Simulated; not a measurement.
**Elastic-constant calculation, with input and output: TiCo$_{2}$ (part 2 of 2)**

The same run, continued: TiCo$_{2}$ (6 atoms in the cell); DFT LDA, scalar-relativistic, plane waves, PAW, no spin polarisation; cutoff 420 eV, 10×10×10 k-mesh, Fermi–Dirac smearing of 0.15 eV. The structure derives from an entry of the Crystallography Open Database. It belongs to a series of runs on one base structure; here: elastic constants, atoms clamped.

Geometry of the input (Å; fractional positions):
```
0.0000  3.2474  3.2474
3.2474  0.0000  3.2474
3.2474  3.2474  0.0000
Ti 0.5000  0.5000  0.5000
Ti 0.7500  0.7500  0.7500
Co 0.1250  0.1250  0.1250
Co 0.6250  0.1250  0.1250
Co 0.1250  0.1250  0.6250
Co 0.1250  0.6250  0.1250
```

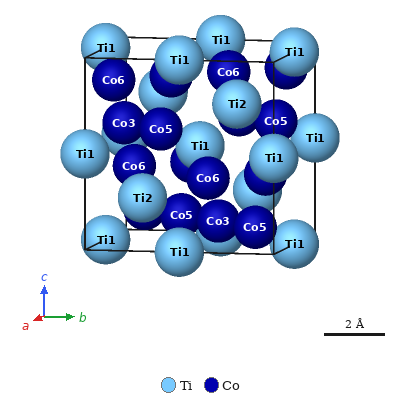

Fig. 1: The structure (spheres-only view of the cell 4 times as large as that of the calculation, set on its symmetry axes, seen slightly off an axis; atoms are numbered from 1 in the order of the input). An atom can appear more than once, as a periodic image.

**Log, continued**
```
SCF iter   1: F=—  HF=-25154.381902 eV  |F-HF|=—  |Δ(HF+E_count)|=         —  Δρ=6.08e-5  dr2=1.44e-7  ethr=1.52e-10  ⟨swp⟩=3.0  Hψ=45471  notcnv=0  defer=4
preconditioner: auto → Kerker (q_TF=auto, 2.866 Å⁻¹)  [metal: Δε(μ)=0.006 eV  Ē_g=11.945 eV  σ=0.150 eV  W_gap=0.01  n_scr=26 (ndim 8)  ℏωp=33.6 eV  f_vac=0.000  D(μ)=7.84/eV (n_scr^D=112)]
SCF iter   2: F=—  HF=-25154.381902 eV  |F-HF|=—  |Δ(HF+E_count)|=   7.03e-7  Δρ=3.01e-5  dr2=1.88e-8  ethr=1.52e-10  ⟨swp⟩=2.4  Hψ=13429  notcnv=0  defer=4
SCF iter   3: F=—  HF=-25154.381903 eV  |F-HF|=—  |Δ(HF+E_count)|=   2.44e-7  Δρ=5.99e-6  dr2=1.38e-9  ethr=2.05e-11  ⟨swp⟩=1.0  Hψ=10411  notcnv=0  defer=4
SCF iter   4: F=—  HF=-25154.381903 eV  |F-HF|=—  |Δ(HF+E_count)|=   9.77e-9  Δρ=8.58e-7  dr2=3.13e-10  ethr=1.50e-12  ⟨swp⟩=2.0  Hψ=13444  notcnv=0  defer=4
SCF iter   5: F=—  HF=-25154.381903 eV  |F-HF|=—  |Δ(HF+E_count)|=  3.27e-11  Δρ=3.47e-7  dr2=6.02e-11  ethr=3.40e-13 (applied; sched 1.00e-12)  ⟨swp⟩=1.0  Hψ=10413  notcnv=0  defer=16
SCF iter   6: F=—  HF=-25154.381903 eV  |F-HF|=—  |Δ(HF+E_count)|=    0.00e0  Δρ=1.01e-7  dr2=4.84e-12  ethr=6.55e-14 (applied; sched 1.00e-12)  ⟨swp⟩=2.5  Hψ=13621  notcnv=0  defer=19
SCF iter   7: F=—  HF=-25154.381903 eV  |F-HF|=—  |Δ(HF+E_count)|=  3.64e-12  Δρ=3.55e-8  dr2=7.64e-13  ethr=5.27e-15 (applied; sched 1.00e-12)  ⟨swp⟩=1.0  Hψ=10411  notcnv=0  defer=20
SCF iter   8: F=-25154.381903 eV  HF=-25154.381903 eV  |F-HF|=3.64e-12  |Δ(HF+E_count)|=  3.64e-12  Δρ=9.30e-9  dr2=3.98e-14  ethr=1.00e-12  ⟨swp⟩=3.0  Hψ=37193  notcnv=0
SCF 5 converged in 8 iterations: F = -25154.381903 eV  dr2 = 3.98e-14
  greatest PAW one-centre occupation: 1.001 electrons in one spin orbital (limit 2), on the Co atom at site 4 (counted from 0), in its partial waves of l = 1
SCF converged after 12 iterations
Free energy (F): -25154.382622 eV
Harris-Foulkes:  -25154.382622 eV  (|F-HF|=7.28e-12)
Internal energy: -25153.794007 eV  (E = F + TS)
E sigma→0 (E₀):  -25154.088314 eV
Entropy (-TS):   -0.588615 eV (-98.102 meV/atom)
Fermi energy:    18.632645 eV
--- Per-component energies (eV) ---
  E_band       = -1162.967916
  E_kinetic    = 2386.879198
  E_local      = -13777.813533  (includes V_loc(G=0)·N_el)
  E_nonlocal   = 1850.031416
  E_hartree    = 5876.120665
  E_xc         = -833.848757
  E_vxc        = -1074.944963  (∫ρ·V_xc dr)
  E_paw        = -7805.620478  (= ΣΔE_a)
  E_vpaw       = -2299.361709  (= ΣTr[D̂ρ^β])
  E_aug_tail   = 0.000343  (compensation charges beyond the density's cutoff)
  E_ewald      = -12851.867765
  E_core_change = 2.324903  (= ΣΔE_core)
  E_smearing   = -0.588615  (= −TS)
  E_closure    = 0.000000  (closes the sum)
  Σ components = -25154.382622   (vs F -25154.382622, Δ=0.00e0)
--- Forces (eV/Å), atoms counted from 1 ---
  atom   1  Ti    -0.00000000    -0.00000000     0.00000000
  atom   2  Ti    -0.00000000    -0.00000000     0.00000000
  atom   3  Co     0.00000000    -0.00000000    -0.00000000
  atom   4  Co     0.00000000    -0.00000000    -0.00000000
  atom   5  Co     0.00000000    -0.00000000     0.00000000
  atom   6  Co     0.00000000    -0.00000000    -0.00000000
  max |Σ_I F_I| component: 2.54e-17 eV/Å
--- Stress (GPa, compression-positive) ---
        0.000190      -0.000000      -0.000000
        0.000000       0.000190       0.000000
       -0.000000      -0.000000       0.000190
  P = ⅓ Tr σ = 0.0002 GPa (0.002 kbar)
--- Band table (eV; the first three rows and the last of 47) ---
  k-point 0: bands = ["-75.7172", "-75.6124", "-75.6124", "-75.6124", "-39.8758", "-39.5032", "-39.5032", "-39.5032", "-39.3704", "-39.3704", "-39.1650", "-39.1650", "-39.1650", "-39.1512", "-39.1512", "-39.1512", "-37.7339", "-37.6072", "-14.3856", "-14.3856", "-14.3856", "-14.1291", "-14.1291", "-14.1291", "10.1452", "13.4115", "14.2729", "14.2729", "14.2729", "15.2355", "15.2355", "15.2355", "15.5028", "15.5028", "17.1880", "17.1880", "17.7425", "17.7425", "17.7425", "17.8934", "17.8934", "17.8934", "17.9658", "17.9658", "18.0469", "18.0469", "18.0469", "19.5423", "19.5423", "19.5423", "19.7373", "19.7373", "19.7373", "20.1084", "21.4615", "21.4615", "24.7229", "24.7229", "24.7229", "27.4906", "27.4906"]
  k-point 1: bands = ["-75.7153", "-75.6143", "-75.6124", "-75.6124", "-39.8658", "-39.5019", "-39.4988", "-39.4988", "-39.3682", "-39.3682", "-39.1774", "-39.1677", "-39.1677", "-39.1552", "-39.1552", "-39.1512", "-37.7309", "-37.6095", "-14.3883", "-14.3883", "-14.3847", "-14.1310", "-14.1263", "-14.1263", "10.2671", "13.4647", "14.2954", "14.2993", "14.2993", "15.1638", "15.2667", "15.2667", "15.5287", "15.5287", "17.1136", "17.1136", "17.4996", "17.5761", "17.5761", "17.8361", "17.8361", "17.9506", "18.0282", "18.0282", "18.0408", "18.2356", "18.2356", "19.1688", "19.5344", "19.5344", "19.5423", "19.7289", "19.7289", "20.6385", "21.4286", "21.4286", "24.1061", "24.6634", "24.6634", "27.4096", "27.4096"]
  k-point 2: bands = ["-75.7099", "-75.6197", "-75.6124", "-75.6124", "-39.8382", "-39.4973", "-39.4872", "-39.4872", "-39.3607", "-39.3607", "-39.2124", "-39.1831", "-39.1831", "-39.1592", "-39.1592", "-39.1512", "-37.7226", "-37.6161", "-14.3950", "-14.3950", "-14.3832", "-14.1349", "-14.1193", "-14.1193", "10.6225", "13.5946", "14.3601", "14.3727", "14.3727", "14.9755", "15.3587", "15.3587", "15.6072", "15.6072", "16.9436", "16.9436", "17.0352", "17.2140", "17.2140", "17.7788", "17.8969", "17.8969", "18.0248", "18.1004", "18.1004", "18.5084", "18.5084", "18.6173", "19.3888", "19.3888", "19.5423", "19.8150", "19.8150", "21.2666", "21.3627", "21.3627", "23.0152", "24.4188", "24.4188", "27.0285", "27.0285"]
  k-point 46: bands = ["-75.6649", "-75.6649", "-75.6125", "-75.6125", "-39.6189", "-39.6189", "-39.3996", "-39.3996", "-39.3296", "-39.3296", "-39.2953", "-39.2953", "-39.2174", "-39.2174", "-39.1858", "-39.1858", "-37.6661", "-37.6661", "-14.4438", "-14.4438", "-14.2591", "-14.2591", "-14.0735", "-14.0735", "13.4249", "13.4249", "14.4642", "14.4642", "15.2755", "15.2755", "15.3993", "15.3993", "15.6159", "15.6159", "16.0084", "16.0084", "16.4955", "16.4955", "16.6513", "16.6513", "17.0676", "17.0676", "17.5893", "17.5893", "18.3942", "18.3942", "18.9433", "18.9433", "19.5601", "19.5601", "19.9326", "19.9326", "20.9225", "20.9225", "21.0853", "21.0853", "21.2690", "21.2690", "25.1261", "25.1261", "28.4899"]
--- Elastic constants: 2 strain directions × 2 members + reference (group order 48) ---
  dense FFT box of the reference and of every strained cell: 32×32×32
  strains applied: 11, 23; error gains: componentwise 1.00 (the most a stress slope's error grows in a printed constant), spectral 1.73 (1 for all six strains in a standard setting)
  C = ∂σ_k/∂η_j (tension-positive GPa; Voigt order 11 22 33 23 13 12):
       370.884    182.868    182.868      0.000      0.000     -0.000
       182.868    370.884    182.868     -0.000      0.000      0.000
       182.868    182.868    370.884      0.000     -0.000     -0.000
         0.000     -0.000     -0.000    143.848     -0.000      0.000
         0.000      0.000     -0.000      0.000    143.848      0.000
        -0.000      0.000      0.000     -0.000      0.000    143.848
  reference stress σ⁰ (GPa):     -0.000     -0.000     -0.000     -0.000      0.000     -0.000
  C* (energy form; C + prestress term) asymmetry max|C*_kj − C*_jk| = 2.842e-14 GPa — a small one proves nothing (zero by symmetry where the batch's group is 432, −43m or m−3m); a large one is finite-difference/SCF noise where every solve meets its electron count
  moduli (Voigt/Reuss/Hill, GPa): K = 245.54/245.54/245.54   G = 123.91/118.68/121.30   E = 312.44   ν = 0.288
  mechanically stable: yes (min eigenvalue of sym C = 143.85 GPa)
  strain η (Voigt 11):  stress-route row diagonal C_11 = 370.88 GPa, energy-path curvature d²(F+E_count+ΔE)/dδ²/Ω₀ = 371.09 GPa
         δ    σ_11 (GPa)             F (eV)   n_scf  n_hpsi   n_pw
    -5.000e-3      -1.8835      -25154.3806558      11  133928   1363
     5.000e-3       1.8253      -25154.3806996       8   90671   1363
  strain η (Voigt 23):  stress-route row diagonal C_44 = 143.85 GPa, energy-path curvature d²(F+E_count+ΔE)/dδ²/Ω₀ = 144.00 GPa
         δ    σ_23 (GPa)             F (eV)   n_scf  n_hpsi   n_pw
    -5.000e-3      -0.7192      -25154.3819027      11  198008   1363
     5.000e-3       0.7192      -25154.3819027       8  157107   1363
```

**File elastic.tsv**
```
# convention: tension-positive GPa; Voigt order 11 22 33 23 13 12; engineering shear strains; stresses and constants hold the Pulay correction, whose part of sigma0, of c and of each member's stress the lines and columns named pulay_correction_..._gpa give (of c_energy it is that of c and, on the columns of strains 1 to 3, that of sigma0; of a layer's constants it is that of c in the plane, times a tenth of its plane spacing in ang); where a line pulay_correction_withheld stands none holds it
# sigma0_gpa = -1.9003283792e-4 -1.9003283792e-4 -1.9003283792e-4 -1.3896667098e-16 9.2644447322e-17 -4.6322223661e-17
# pulay_correction_sigma0_gpa = -2.0530885490e-1 -2.0530885490e-1 -2.0530885490e-1 4.5236546544e-20 -9.0473093088e-20 -4.5236546544e-20
# c_energy_asymmetry_gpa = 2.8421709430e-14
# group_order = 48
# error_gain_componentwise = 1.0000000000e0	error_gain_spectral = 1.7320508076e0
# k_voigt_gpa = 2.4553979559e2	k_reuss_gpa = 2.4553979559e2	k_hill_gpa = 2.4553979559e2
# g_voigt_gpa = 1.2391206555e2	g_reuss_gpa = 1.1868002116e2	g_hill_gpa = 1.2129604336e2
# youngs_gpa = 3.1243994665e2	poisson = 2.8792307651e-1
# min_eigenvalue_gpa = 1.4384797367e2	stable = true
# k	c_k1_gpa	c_k2_gpa	c_k3_gpa	c_k4_gpa	c_k5_gpa	c_k6_gpa	c_energy_k1_gpa	c_energy_k2_gpa	c_energy_k3_gpa	c_energy_k4_gpa	c_energy_k5_gpa	c_energy_k6_gpa	pulay_correction_c_k1_gpa	pulay_correction_c_k2_gpa	pulay_correction_c_k3_gpa	pulay_correction_c_k4_gpa	pulay_correction_c_k5_gpa	pulay_correction_c_k6_gpa
1	3.7088406675e2	1.8286766001e2	1.8286766001e2	8.6934519157e-70	4.2351647363e-22	-1.2705494209e-21	3.7088387672e2	1.8286746998e2	1.8286746998e2	8.6934519157e-70	4.2351647363e-22	-1.2705494209e-21	4.4374559662e-1	3.1947959166e-1	3.1947959166e-1	1.3583518618e-71	1.9852334701e-23	-1.9852334701e-23
2	1.8286766001e2	3.7088406675e2	1.8286766001e2	-8.6934519157e-70	4.2351647363e-22	1.2705494209e-21	1.8286746998e2	3.7088387672e2	1.8286746998e2	-8.6934519157e-70	4.2351647363e-22	1.2705494209e-21	3.1947959166e-1	4.4374559662e-1	3.1947959166e-1	-1.3583518618e-71	6.6174449004e-24	1.9852334701e-23
3	1.8286766001e2	1.8286766001e2	3.7088406675e2	8.6934519157e-70	-4.2351647363e-22	-1.2705494209e-21	1.8286746998e2	1.8286746998e2	3.7088387672e2	8.6934519157e-70	-4.2351647363e-22	-1.2705494209e-21	3.1947959166e-1	3.1947959166e-1	4.4374559662e-1	1.3583518618e-71	-1.9852334701e-23	-1.9852334701e-23
4	2.3665827157e-30	-1.7502230469e-61	-1.7502230469e-61	1.4384797367e2	-6.3108872418e-30	1.1832913578e-30	-1.3896667098e-16	-1.3896667098e-16	-1.3896667098e-16	1.4384797367e2	-6.3108872418e-30	1.1832913578e-30	-1.0592614694e-33	7.8338433903e-65	7.8338433903e-65	1.0121806284e-2	-1.5407439555e-33	1.9259299444e-34
5	5.9630623577e-62	1.9876874526e-62	-8.0630182154e-31	6.3108872418e-30	1.4384797367e2	6.8931635746e-31	9.2644447322e-17	9.2644447322e-17	9.2644447322e-17	6.3108872418e-30	1.4384797367e2	6.8931635746e-31	-9.6296497219e-35	-1.9259299444e-34	1.5386149374e-33	1.4444474583e-33	1.0121806284e-2	-5.7990174120e-35
6	-6.2760056420e-30	6.2760054091e-30	1.5777218104e-30	-9.8424777635e-47	1.9721522631e-31	1.4384797367e2	-4.6322223661e-17	-4.6322223661e-17	-4.6322223661e-17	-9.8424777635e-47	1.9721522631e-31	1.4384797367e2	-1.5322313206e-33	-1.5492600279e-33	-3.4211388289e-49	-4.8148248610e-35	-9.6296497219e-35	1.0121806284e-2
```

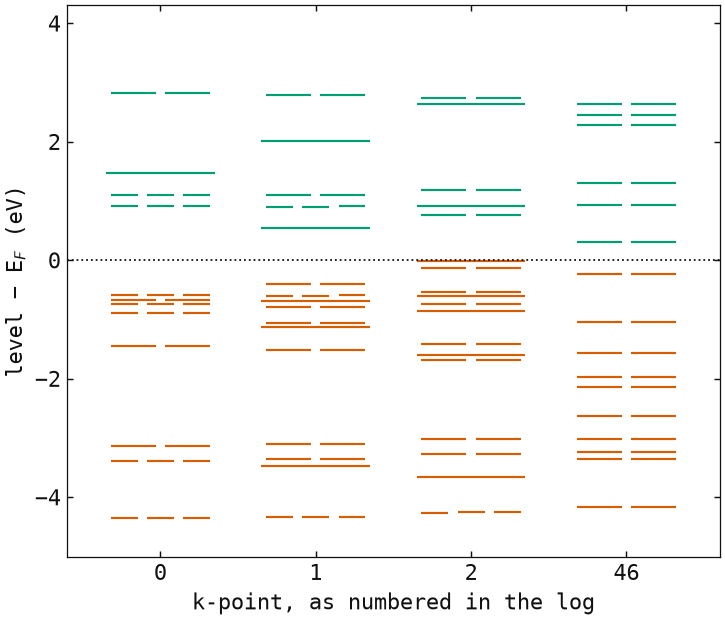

Fig. 2: Kohn–Sham levels near the Fermi level (dotted) at the few k-points that the log prints; levels within 0.02 eV of each other stand side by side. The system is metallic on the full mesh.

**Results in brief**

```tsv
quantity	value
outcome	converged
space group (tolerance 0.01 Å)	Fd-3m (227)
electrons treated	92
free energy	−25154.3826 eV
Fermi energy	18.633 eV
gap on the k-point mesh	none (metallic)
pressure	0.00 GPa
bulk modulus (Hill)	245.5 GPa
shear modulus (Hill)	121.3 GPa
largest force (length of the vector)	under 0.001 eV/Å
elastic stability	stable
wall time	2.7 min (CPU time 5.1 min)
peak memory	0.85 GiB
```

**Remarks**

Results are sensitive to the k-point mesh. The run has no spin polarisation, so a magnetic state may lie lower.

Hardware: 2 threads of Intel Xeon at 2.5 GHz (Skylake/Cascade Lake). The host was shared with other jobs. The program was a development build.
